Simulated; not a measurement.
Consider this structure.

```xyz
12
Lattice="5.1898 0.0000 0.0000 0.0000 5.2419 0.0000 -0.9044 0.0000 5.3017" Properties=species:S:1:pos:R:3 pbc="T T T"
Zr    1.2412    0.2294    1.1135
Zr    3.4964    2.8504    1.5373
Zr    3.0442    5.0124    4.1882
Zr    0.7890    2.3915    3.7643
O     1.9104    3.9666    2.5212
O     2.8272    1.3457    0.1297
O     2.3750    1.2752    2.7805
O     1.4581    3.8962    5.1720
O     0.0206    1.7105    1.8559
O     4.7170    4.3314    0.7950
O     4.2648    3.5314    3.4458
O    -0.4316    0.9105    4.5067
```

### What would you see if this were drawn?

The material is ZrO₂. The lattice is primitive monoclinic and the space group P2_1/c (No. 14). Atoms per cell: 12 (4 Zr, 8 O). The Zr atoms are each bonded to seven O at 2.06 to 2.30 Å. O takes two kinds of site: 4e with four Zr in a distorted tetrahedral arrangement at 2.17 to 2.30 Å; 4e with three Zr at 2.06 to 2.17 Å. Some metal-metal contacts may not be counted. The bonds build a three-dimensional framework.

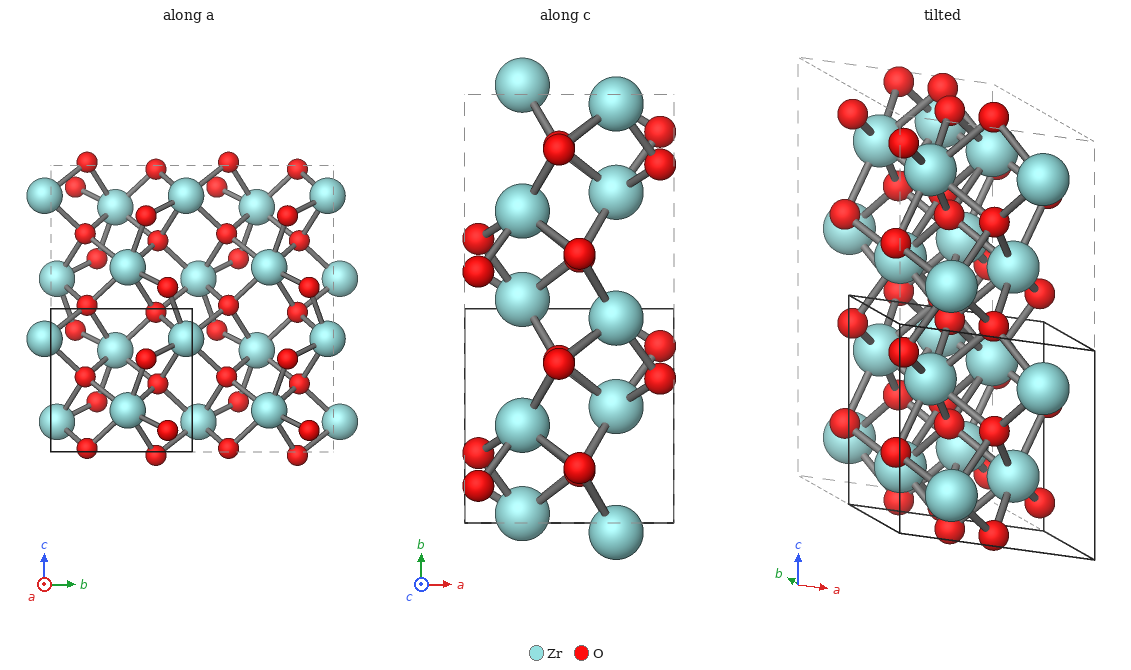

The structure above is drawn in ball-and-stick style and viewed along the a axis, along the c axis and slightly off an axis. The solid box is one conventional unit cell, and 1×2×2 cells are shown.

Origin of the cell: a structure as deposited in the Crystallography Open Database. It is drawn as it came out of a relaxation with DFT, PBE, plane waves, PAW.

Time and hardware: a run of the PBE relaxation behind this (12 atoms in its input) took 35 s of wall time on 4 threads of Intel Xeon Platinum 8259CL (Skylake/Cascade Lake), with a peak memory of 0.71 GiB. Launch command: `dft run input.yaml --threads 4 --pin off --max-ram 7372MiB --backend cpu --events-out ev --progress --plain --runs-dir out`. The host was shared, so the time is rough. The program was a development build.
